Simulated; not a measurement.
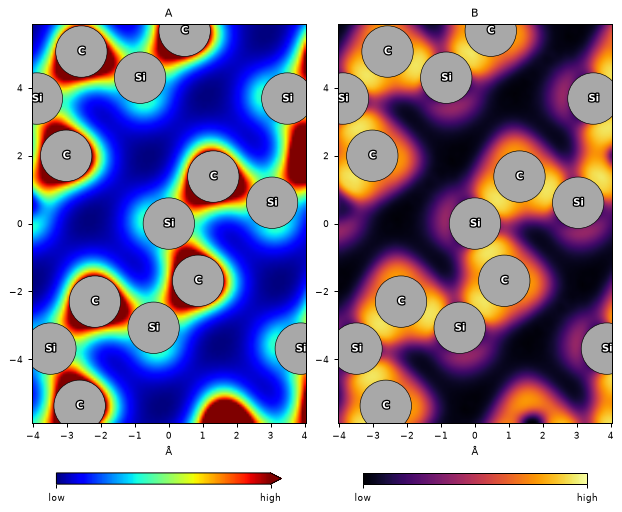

SiC: 2 fields on the (011̄) plane of the calculation cell, with unlabelled colour scales. Grey discs cover the atomic cores.

Space group P6₃mc; a cell that goes back to a database of computed crystals (as listed there, or changed since), not necessarily the ambient phase.

Theory: DFT PBE, scalar-relativistic, plane waves, PAW.

```xyz
36
Lattice="0.0000 5.3554 5.0743 -4.6379 -2.6777 5.0743 4.6379 -2.6777 5.0743" Properties=species:S:1:pos:R:3 pbc="T T T"
Si   -1.5460   -0.8926    7.6093
Si   -3.0919    1.7851    7.6093
Si    1.5460   -0.8926    7.6093
Si    0.0000    1.7851    2.5351
Si    0.0000    1.7851    7.6093
Si    0.0000   -3.5702    7.6093
Si   -1.5460   -0.8926    2.5351
Si    3.0919    1.7851    7.6093
Si    1.5460   -0.8926    2.5351
Si    0.0000   -1.7851   10.1465
Si   -1.5460    0.8926   10.1465
Si   -1.5460    0.8926    5.0722
Si    1.5460    0.8926    5.0722
Si    1.5460    0.8926   10.1465
Si   -3.0920   -1.7851    5.0722
Si    0.0000   -1.7852    5.0722
Si    0.0000    3.5703    5.0722
Si    3.0920   -1.7851    5.0722
C    -1.5460   -0.8926    9.5164
C    -3.0920    1.7851    9.5164
C     1.5460   -0.8926    9.5164
C     0.0000    1.7852    4.4421
C     0.0000    1.7851    9.5164
C     0.0000   -3.5703    9.5164
C    -1.5460   -0.8926    4.4421
C     3.0920    1.7851    9.5164
C     1.5460   -0.8926    4.4421
C     0.0000   -1.7851    6.9792
C    -1.5460    0.8926    6.9792
C     3.0920   -1.7851    6.9793
C    -3.0920   -1.7851    6.9793
C     1.5460    0.8926    6.9792
C     1.5460    0.8926   12.0536
C     0.0000    3.5703    6.9793
C     0.0000   -1.7852   12.0536
C    -1.5460    0.8926   12.0536
```

Which field does each panel show? The fields are: electron localisation function and valence pseudo-density.

Panel A: valence pseudo-density. Panel B: electron localisation function. From the grid: Si–C (1.91 Å): the density is about 0.86 e/Å³ at the midpoint; the ELF peaks at about 0.95 between the atoms, as expected for a shared electron pair.

A run of the PBE single point behind this (36 atoms in its input) took 4.4 s of wall time on 4 threads of Arm Neoverse V1, with a peak memory of 0.68 GiB. Command: `dft run input.yaml --threads 4 --pin off --max-ram 10240MiB --backend cpu --events-out ev --progress --plain --runs-dir out`. The host was shared, so the time is rough. The program was a development build.
